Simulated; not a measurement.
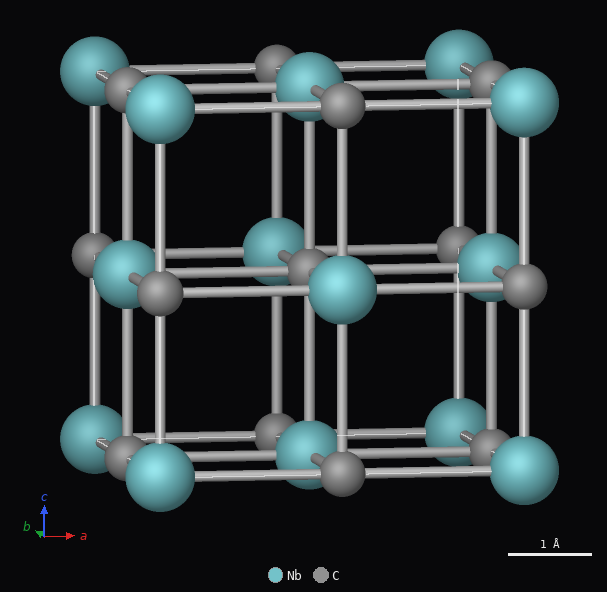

This ball-and-stick model is shown slightly off an axis. Atoms at the boundary of the conventional unit cell (the box) are drawn once for each face, edge or corner they touch. Cell: a = 4.49 Å, b = 4.49 Å, c = 4.49 Å, α = 90.00°, β = 90.00°, γ = 90.00°.

Origin of the cell: a structure as deposited in the Crystallography Open Database. Earlier steps of the study may have refined or changed the cell and positions. The program was used for an electronic-structure calculation on it.

State composition, symmetry and coordination.

The formula is NbC. It is face-centred cubic, space group Fm-3m (No. 225). Type of structure: rock salt (NaCl type). In the cell are 4 Nb, 4 C, which makes 4 formula units. Nb is linked to six C in an octahedral arrangement at about 2.2 Å. Each C atom is coordinated by six Nb in an octahedral arrangement at about 2.2 Å. Some metal-metal contacts may not be counted. The bonds build a three-dimensional framework.

Calculation details: DFT PBE, scalar-relativistic, plane waves, PAW; plane waves up to 420 eV, k-points about 0.11 Å⁻¹ apart, Gaussian smearing of 0.1 eV, no spin polarisation.

Predict the gap.

No gap: in this calculation bands cross the Fermi level.

How charged are the atoms, by the Bader scheme?

Nb +1.75 e; C -1.75 e.

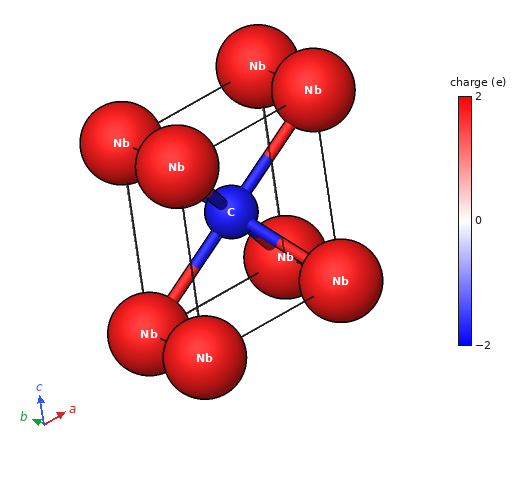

The atoms coloured by those charges. The run's cell of 2 atoms is drawn, so axes and origin can differ from the first picture.

Is the structure relaxed at this level of theory?

Yes. All forces vanish to within 0.01 eV/Å. The pressure is 0.0 GPa, close to zero.

Cost: the PBE single point behind this (2 atoms in its input) took 32 s of wall time on one thread of Intel Xeon at 2.7 GHz, with a peak memory of 0.42 GiB. Command: `dft run input.yaml --threads 1 --pin off --max-ram 2560MiB --backend cpu --events-out ev --progress --plain --runs-dir out`. The host was shared, and the program was a development build.
